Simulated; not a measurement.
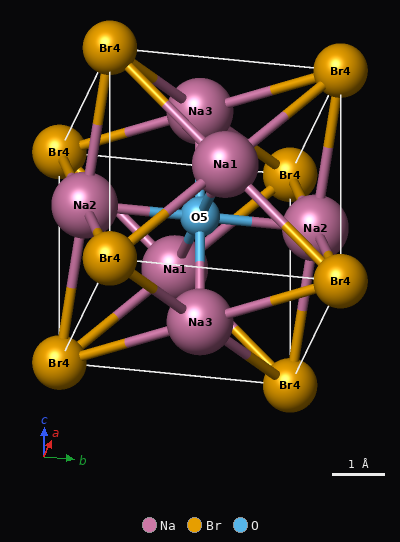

**Figure 1.** The structure of the first run (ball-and-stick view of the cell of the calculation, seen at an oblique angle; atoms are numbered from 1 in the order of the input). An atom can appear more than once, as a periodic image.

**Na₃BrO: one change and its effect**

System: Na₃BrO (Pm-3m, 5 atoms in the cell).
Method of the first run: DFT, PBEsol, plane waves, PAW, no spin polarisation.

The structure derives from a Materials Project entry. The geometry comes from this level: PBE. Text and figures count atoms from 1; the logs count them from 0 in places.

## Input file, the first run
```yaml
crystal:
  lattice:
    - [4.6063166341, 0.0, 0.0]
    - [0.0, 4.6063166341, 0.0]
    - [0.0, 0.0, 4.6063166341]
  atoms:
    - { symbol: Na, position: [0.0, 0.5, 0.5] }
    - { symbol: Na, position: [0.5, 0.0, 0.5] }
    - { symbol: Na, position: [0.5, 0.5, 0.0] }
    - { symbol: Br, position: [0.0, 0.0, 0.0] }
    - { symbol: O, position: [0.5, 0.5, 0.5] }
kpoints:
  mp_grid: { grid: [6, 6, 6] }
hamiltonian:
  xc: pbesol
scf:
  occupations: { method: fermi_dirac, width: 0.02 }
relax:
  f_tol: 0.005
  cell: {}
```

Command:
```bash
dft run input.yaml --threads 4 --pin off --max-ram 5529MiB --backend cpu --events-out ev --progress --plain --runs-dir out
```

Hardware: 4 threads of Arm Neoverse V1, 24 GiB of memory available, shared host.

## Output, shortened to warnings, some set-up lines, iterations and results (the first run)
```
Basis set: ecut = 420 eV, 1935 PW (Γ), exchange–correlation on 64×64×64 points (8 copies of the dense FFT grid, shifted against one another)
Symmetry: 48 space group operations
k-points: 20 of 216
Initial density: superposition of atomic densities (neutral atoms: chi_scale 0, normalization atom), corrected by the library's trained network
[...]
SCF iter   1: F=—  HF=-7729.291424 eV  |F-HF|=—  |Δ(HF+E_count)|=         —  Δρ=6.22e-3  dr2=2.86e-2  ethr=1.77e-3  ⟨swp⟩=6.6  Hψ=2195  notcnv=0
SCF iter   2: F=—  HF=-7729.284547 eV  |F-HF|=—  |Δ(HF+E_count)|=   6.88e-3  Δρ=2.89e-3  dr2=9.96e-3  ethr=7.16e-5  ⟨swp⟩=2.0  Hψ=879  notcnv=0  defer=16
SCF iter   3: F=—  HF=-7729.282584 eV  |F-HF|=—  |Δ(HF+E_count)|=   1.96e-3  Δρ=9.12e-4  dr2=1.12e-3  ethr=2.49e-5  ⟨swp⟩=2.0  Hψ=693  notcnv=0  defer=20
SCF iter   4: F=—  HF=-7729.282287 eV  |F-HF|=—  |Δ(HF+E_count)|=   2.97e-4  Δρ=2.68e-4  dr2=7.73e-5  ethr=2.80e-6  ⟨swp⟩=2.0  Hψ=616  notcnv=0  defer=20
SCF iter   5: F=—  HF=-7729.281569 eV  |F-HF|=—  |Δ(HF+E_count)|=   7.18e-4  Δρ=1.06e-4  dr2=1.57e-5  ethr=1.93e-7  ⟨swp⟩=2.0  Hψ=641  notcnv=0  defer=20
[... 24 lines ...]
SCF iter   5: F=—  HF=-7729.298470 eV  |F-HF|=—  |Δ(HF+E_count)|=   5.71e-9  Δρ=1.58e-6  dr2=8.52e-10  ethr=7.72e-11  ⟨swp⟩=2.0  Hψ=640  notcnv=0
SCF iter   6: F=—  HF=-7729.298470 eV  |F-HF|=—  |Δ(HF+E_count)|=  3.95e-10  Δρ=3.90e-7  dr2=1.64e-10  ethr=2.13e-12  ⟨swp⟩=2.0  Hψ=640  notcnv=0
SCF iter   7: F=-7729.298470 eV  HF=-7729.298470 eV  |F-HF|=1.00e-11  |Δ(HF+E_count)|=  9.09e-12  Δρ=1.21e-7  dr2=1.43e-11  ethr=1.00e-12  ⟨swp⟩=4.1  Hψ=1507  notcnv=0
SCF 4 converged in 7 iterations: F = -7729.298470 eV  dr2 = 1.43e-11
relax step   4: F+E_penalty+E_count = -7729.29846960 eV  Δ(F+E_penalty+E_count) = +2.813e-3 eV  max|allowed force component| = 8.237e-30 eV/Å  Δτ_max = 0.0000 Å  P = -0.010 …
basis re-selected at this cell: Δ(F+E_penalty+E_count) = +2.813e-3 eV, ΔP = -0.050 GPa vs the last step (what re-selecting the basis moved, of the pressure what is left beyond the Pulay correction that the steps carried, after the strain that the cell walked since its last selection, with what the …
SCF converged after 7 iterations
Free energy (F): -7729.298470 eV
Harris-Foulkes:  -7729.298470 eV  (|F-HF|=1.00e-11)
Internal energy: -7729.298470 eV  (E = F + TS)
E sigma→0 (E₀):  -7729.298470 eV
Fermi energy:    4.508003 eV
--- Per-component energies (eV) ---
  E_band       = -632.529573
  E_kinetic    = 671.962183
  E_local      = -4487.747255  (includes V_loc(G=0)·N_el)
  E_nonlocal   = 467.126927
  E_hartree    = 1614.170834
  E_xc         = -451.745787
  E_vxc        = -349.165392  (∫ρ·V_xc dr)
  E_paw        = -3114.764114  (= ΣΔE_a)
  E_vpaw       = -163.050145  (= ΣTr[D̂ρ^β])
  E_aug_tail   = 0.002375  (compensation charges beyond the density's cutoff)
  E_ewald      = -2428.595273
  E_core_change = 0.291640  (= ΣΔE_core)
  E_smearing   = -0.000000  (= −TS)
  E_closure    = 0.000000  (closes the sum)
  Σ components = -7729.298470   (vs F -7729.298470, Δ=0.00e0)
--- Forces (eV/Å), atoms counted from 1 ---
  atom   1  Na     0.00000000    -0.00000000     0.00000000
  atom   2  Na    -0.00000000     0.00000000     0.00000000
  atom   3  Na     0.00000000    -0.00000000     0.00000000
  atom   4  Br    -0.00000000     0.00000000    -0.00000000
  atom   5  O      0.00000000    -0.00000000     0.00000000
  max |Σ_I F_I| component: 2.19e-29 eV/Å
--- Stress (GPa, compression-positive) ---
       -0.009529       0.000000       0.000000
        0.000000      -0.009529      -0.000000
        0.000000      -0.000000      -0.009529
  P = ⅓ Tr σ = -0.0095 GPa (-0.095 kbar)
--- Relaxed structure (3 steps of the walk, 3 accepted, 1 SCFs on fresh bases) ---
  F+E_penalty+E_count = -7729.29846960 eV   max|allowed force component| = 8.237e-30 eV/Å   (the final SCF, on the basis selected at the relaxed cell)
  cell:  # Å, volume = 93.7555 Å³
    - [4.542890253773419, -3.2111371012862696e-34, 1.925929944387236e-34]
    - [-8.346950286318899e-34, 4.542890253773419, 0.0]
    - [1.925929944387236e-34, 0.0, 4.542890253773419]
  atoms:
    - { symbol: Na, position: [-2.0687550656919194e-36, 0.5, 0.5] }
[...]
```

The input of the second run differs as follows (lines with − go, lines with + come):
```diff
-  xc: pbesol
+  xc: r2scan
```

What does this change do to the results?

The total energies belong to different methods, so their difference says nothing on which is more stable or more accurate. The volume per atom goes from 18.75 to 18.66 Å³. The functional changes from PBEsol to r2SCAN. The SCF takes 29 iterations over all geometry steps against 26. The default cutoff goes from 420 to 500 eV with the change. On the same kind of shared host the second run took about 3.4 times as long.

## Output, shortened to warnings, some set-up lines, iterations and results (the second run)
```
Basis set: ecut = 500 eV, 2517 PW (Γ), exchange–correlation on 144×144×144 points (64 copies of the dense FFT grid, shifted against one another)
Symmetry: 48 space group operations
k-points: 20 of 216
Initial density: superposition of atomic densities (neutral atoms: chi_scale 0, normalization atom), corrected by the library's trained network
[...]
SCF iter   1: F=—  HF=-7832.436392 eV  |F-HF|=—  |Δ(HF+E_count)|=         —  Δρ=9.66e-3  dr2=1.02e-1  dr2_τ=5.22e-2  ethr=1.77e-3  ⟨swp⟩=6.3  Hψ=2335  notcnv=0
SCF iter   2: F=—  HF=-7832.458799 eV  |F-HF|=—  |Δ(HF+E_count)|=   2.24e-2  Δρ=4.73e-3  dr2=1.12e-2  dr2_τ=4.10e-3  ethr=2.55e-4  ⟨swp⟩=3.5  Hψ=1153  notcnv=0  defer=20
SCF iter   3: F=—  HF=-7832.457473 eV  |F-HF|=—  |Δ(HF+E_count)|=   1.33e-3  Δρ=1.60e-3  dr2=4.09e-3  dr2_τ=2.60e-4  ethr=2.79e-5  ⟨swp⟩=2.0  Hψ=720  notcnv=0
SCF iter   4: F=—  HF=-7832.456731 eV  |F-HF|=—  |Δ(HF+E_count)|=   7.42e-4  Δρ=7.46e-4  dr2=4.32e-4  dr2_τ=4.58e-5  ethr=1.02e-5  ⟨swp⟩=2.0  Hψ=615  notcnv=0
SCF iter   5: F=—  HF=-7832.456760 eV  |F-HF|=—  |Δ(HF+E_count)|=   2.95e-5  Δρ=1.53e-4  dr2=2.09e-5  dr2_τ=1.23e-6  ethr=1.08e-6  ⟨swp⟩=2.0  Hψ=659  notcnv=0
[... 29 lines ...]
SCF iter   3: F=—  HF=-7832.478419 eV  |F-HF|=—  |Δ(HF+E_count)|=   3.52e-7  Δρ=9.92e-6  dr2=7.04e-8  dr2_τ=1.07e-8  ethr=2.59e-10  ⟨swp⟩=2.0  Hψ=660  notcnv=0
SCF iter   4: F=—  HF=-7832.478419 eV  |F-HF|=—  |Δ(HF+E_count)|=   1.02e-8  Δρ=1.00e-6  dr2=6.77e-10  dr2_τ=1.17e-10  ethr=1.76e-10  ⟨swp⟩=2.0  Hψ=653  notcnv=0
SCF iter   5: F=-7832.478419 eV  HF=-7832.478419 eV  |F-HF|=1.82e-12  |Δ(HF+E_count)|=  3.74e-10  Δρ=2.55e-7  dr2=4.52e-11  dr2_τ=5.90e-12  ethr=1.00e-12  ⟨swp⟩=3.6  Hψ=1928  …
SCF 5 converged in 5 iterations: F = -7832.478419 eV  dr2 = 4.52e-11
relax step   5: F+E_penalty+E_count = -7832.47841926 eV  Δ(F+E_penalty+E_count) = +7.076e-4 eV  max|allowed force component| = 5.890e-29 eV/Å  Δτ_max = 0.0000 Å  P = -0.000 …
basis re-selected at this cell: Δ(F+E_penalty+E_count) = +7.076e-4 eV, ΔP = -0.002 GPa vs the last step (what re-selecting the basis moved, of the pressure what is left beyond the Pulay correction that the steps carried, after the strain that the cell walked since its last selection, with what the …
SCF converged after 5 iterations
Free energy (F): -7832.478419 eV
Harris-Foulkes:  -7832.478419 eV  (|F-HF|=1.82e-12)
Internal energy: -7832.478419 eV  (E = F + TS)
E sigma→0 (E₀):  -7832.478419 eV
Fermi energy:    4.758897 eV
--- Per-component energies (eV) ---
  E_band       = -674.517224
  E_kinetic    = 674.977629
  E_local      = -4493.414079  (includes V_loc(G=0)·N_el)
  E_nonlocal   = 465.583238
  E_hartree    = 1622.792609
  E_xc         = -437.112492
  E_vxc        = -390.007519  (∫ρ·V_xc dr)
  E_paw        = -3232.653462  (= ΣΔE_a)
  E_vpaw       = -205.042881  (= ΣTr[D̂ρ^β])
  E_aug_tail   = 0.000985  (compensation charges beyond the density's cutoff)
  E_vtau       = 27.799881  (kinetic-family band-sum trace: ∫τ·v_τ [+ j·A + Jᵃ·Aᵃ] dr)
  E_ewald      = -2432.383911
  E_core_change = -0.268936  (= ΣΔE_core)
  E_smearing   = -0.000000  (= −TS)
  E_closure    = -0.000000  (closes the sum)
  Σ components = -7832.478419   (vs F -7832.478419, Δ=0.00e0)
--- Forces (eV/Å), atoms counted from 1 ---
  atom   1  Na     0.00000000     0.00000000    -0.00000000
  atom   2  Na    -0.00000000    -0.00000000     0.00000000
  atom   3  Na    -0.00000000     0.00000000    -0.00000000
  atom   4  Br    -0.00000000     0.00000000    -0.00000000
  atom   5  O      0.00000000     0.00000000    -0.00000000
  max |Σ_I F_I| component: 8.41e-29 eV/Å
--- Stress (GPa, compression-positive) ---
       -0.000264       0.000000      -0.000000
        0.000000      -0.000264      -0.000000
       -0.000000      -0.000000      -0.000264
  P = ⅓ Tr σ = -0.0003 GPa (-0.003 kbar)
--- Relaxed structure (4 steps of the walk, 4 accepted, 1 SCFs on fresh bases) ---
  F+E_penalty+E_count = -7832.47841926 eV   max|allowed force component| = 5.890e-29 eV/Å   (the final SCF, on the basis selected at the relaxed cell)
  cell:  # Å, volume = 93.3181 Å³
    - [4.5358143294827205, -1.1435209044799213e-34, 3.932106969790606e-34]
    - [-2.4274742007380782e-34, 4.5358143294827205, 0.0]
    - [-6.339519400274651e-34, 0.0, 4.5358143294827205]
  atoms:
[...]
```

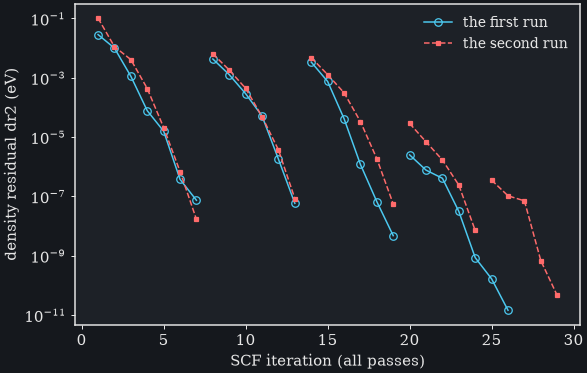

**Figure 2.** Convergence of the two runs: density residual dr2 against the SCF iteration. A break in a curve parts two SCF passes. The first run takes 26 iterations in all, and the second run takes 29.

## The two runs side by side

| quantity | the first run | the second run |
| --- | --- | --- |
| outcome | converged | converged |
| free energy per atom (eV) | −1545.8597 | −1566.4957 |
| pressure (GPa) | −0.01 | 0.00 |
| volume per atom (Å³) | 18.75 | 18.66 |
| largest force (eV/Å) | 0.000 | 0.000 |
| SCF iterations | 26 | 29 |
| irreducible k-points | 20 | 20 |
| wall time (shared host) | 2.8 s | 9.6 s |
